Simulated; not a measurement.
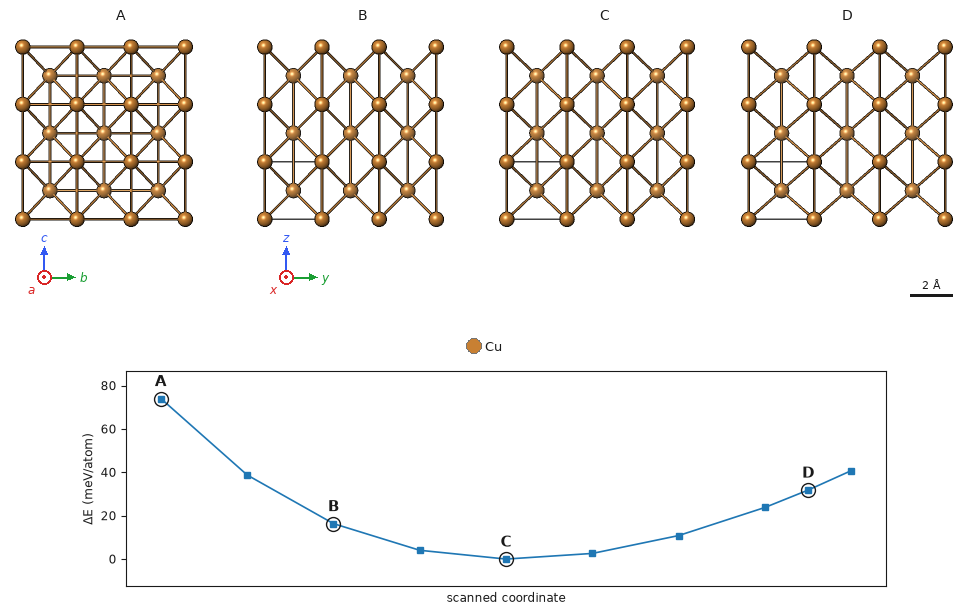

A scan of crystalline Cu (I4/mmm) along one coordinate. x, y and z are the Cartesian axes of the input. The picture is a ball-and-stick view of the conventional cell (2 times the calculation's cell), repeated 2 × 3 × 3 with one cell outlined, seen along the a axis. Lengths and directions refer to the drawn axes.

Theory: DFT r2SCAN, scalar-relativistic, plane waves, PAW. Settings: plane-wave cutoff 500 eV; k-point mesh 24 × 24 × 24; occupations gaussian; smearing width 0.15 eV; no spin polarisation. Energies (free energies at the smearing named) are counted from the cell as listed in its source, which wasn't relaxed.

**What is being scanned?**

The cell is strained along y alone, with the atoms kept at their fractional coordinates. In the frames the strain is −0.10 (A), −0.05 (B), 0.00 (C), 0.0875 (D). The lowest computed point lies at the strain 0.00 (0.0 meV/atom). At the ends of the scan the energy is 74.0 meV/atom (−0.10) and 40.8 meV/atom (0.10). The distortion takes the space group from I4/mmm to Immm. At the strain −0.10 the cell of the drawing goes b 2.886 → 2.597 Å.

Timing: 10 of the runs behind this (r2SCAN single point) took 15 to 33 s of wall time each (median 28 s), on one thread of Intel Xeon Platinum 8488C (Sapphire Rapids) or Intel Xeon at 2.7 GHz. The hosts were shared, so the times are rough. The program was a development build.
